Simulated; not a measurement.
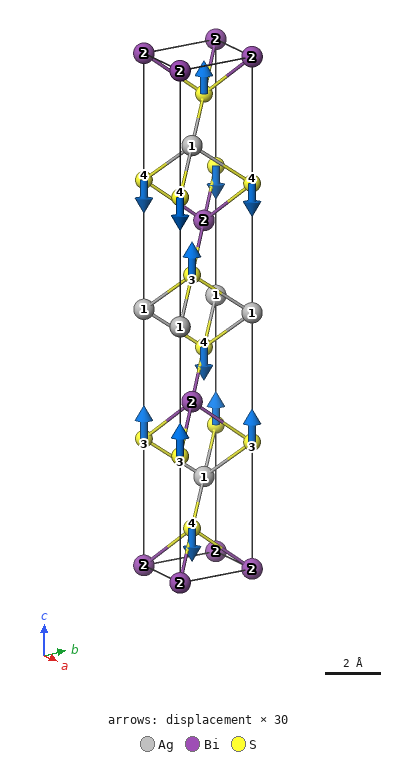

A symmetric starting cell of AgBiS2. The blue arrows show how the atoms are displaced (without the part that the change of the cell carries along), magnified 30 times. Besides, the cell is strained by −0.9 % along c and +0.6 % across it (volume +0.4 %). A ball-and-stick model of the conventional cell (3 times the calculation's cell), seen slightly off an axis. Lengths and directions refer to the drawn axes.

Method: DFT PBE, scalar-relativistic, plane waves, PAW. (plane-wave cutoff 420 eV; k-point mesh 12 × 12 × 12; occupations gaussian; smearing width 0.05 eV; no spin polarisation)

How are the atoms displaced, and what does the calculation give?

The S atoms are displaced by 0.04 Å relative to the cell: S4 0.04 Å along −c. No relaxation follows. The starting cell wasn't computed here and needn't be at equilibrium, so pressure and forces aren't due to the change alone. The pressure is 0.2 GPa (not all of it need come from the change, since the unchanged cell can be under pressure at this level too). The principal stresses (compression positive) are 0.8 GPa along c and −0.1 GPa across it. The largest forces, 0.32 eV/Å, act on S3 and S4; on S3 it points along −c. The forces point straight back along the displacements (cosine −1.00). Near-neighbour distances before and after: Ag–S 2.801 → 2.829 Å, Bi–S 2.857 → 2.837 Å. The space group stays R-3m (No. 166).

The PBE single point behind this (4 atoms in its input) took 34 s of wall time on one thread (processor not recorded). Command: `dft run input.yaml --threads 1 --pin off --max-ram 1331MiB --backend cpu --events-out ev --progress --plain --runs-dir out`. The program was a development build.
